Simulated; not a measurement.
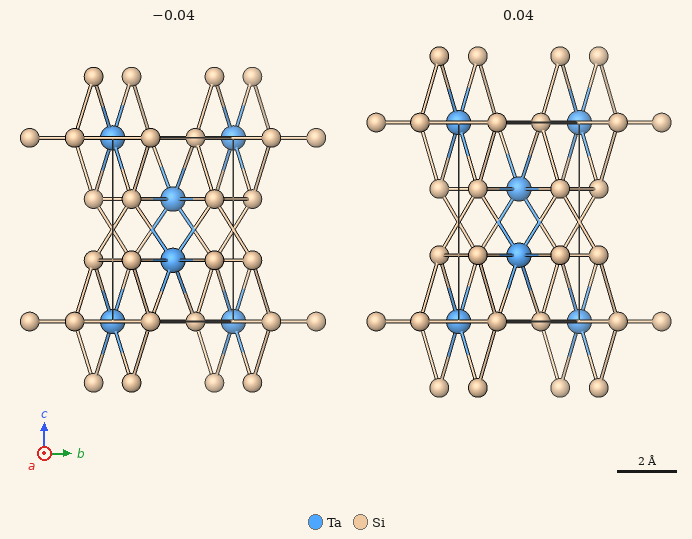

A crystal of TaSi$_{2}$ (set up in P6_422), under strain along c alone (the other axes held, atoms relaxed), with energies (extrapolated to zero smearing) counted from the relaxed crystal, which is the row at zero. The picture shows the first and the last member. A ball-and-stick model of the cell of the calculation, seen along the a axis.

Computed with an electronic-structure code: DFT r2SCAN, scalar-relativistic, plane waves, PAW. Set-up: plane-wave cutoff 500 eV; k-point mesh 12 × 12 × 6; occupations gaussian; smearing width 0.1 eV; no spin polarisation; atoms relaxed in a fixed cell; force threshold 0.008 eV/Å.

```json
{"strain": "−0.04", "energy (meV/atom)": "38.56", "a (Å)": "4.780", "c (Å)": "6.293"}
{"strain": "−0.02", "energy (meV/atom)": "?", "a (Å)": "?", "c (Å)": "?"}
{"strain": "0.0", "energy (meV/atom)": "0.00", "a (Å)": "4.780", "c (Å)": "6.555"}
{"strain": "0.02", "energy (meV/atom)": "8.25", "a (Å)": "4.780", "c (Å)": "6.686"}
{"strain": "0.04", "energy (meV/atom)": "30.97", "a (Å)": "4.780", "c (Å)": "6.817"}
```

Question: Fill in the missing row.

Answer: A parabola through three neighbouring rows (−0.04, 0.0, 0.02) gives, with Lagrange weights, (0.3333)(38.56) + (1.0000)(0.00) + (−0.3333)(8.25) = 10.10 meV/atom. The calculation gives 9.01 meV/atom (a = 4.780 Å, c = 6.424 Å). The estimate is 1.09 meV/atom too high. From the first member to the last: Si–Si 2.468 → 2.628 Å, Si–Ta 2.534 → 2.674 Å, Ta–Ta 3.180 → 3.298 Å.

The whole series:

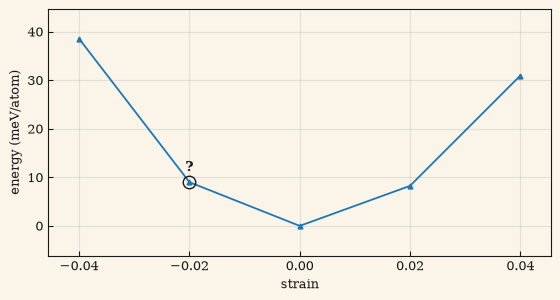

Whether another phase lies lower wasn't checked.

Wall-clock times with 9 atoms in the input, where recorded: r2SCAN single point, 23 s; r2SCAN relaxation (4 runs), 69 to 78 s each. They ran on 2 threads of Intel Xeon Platinum 8375C (Ice Lake). Launch command: `dft run input.yaml --threads 2 --pin off --max-ram 5120MiB --backend cpu --events-out ev --progress --plain --runs-dir out`. The times give a sense of scale, and aren't a controlled comparison. The hosts were shared with other jobs. The program was a development build.
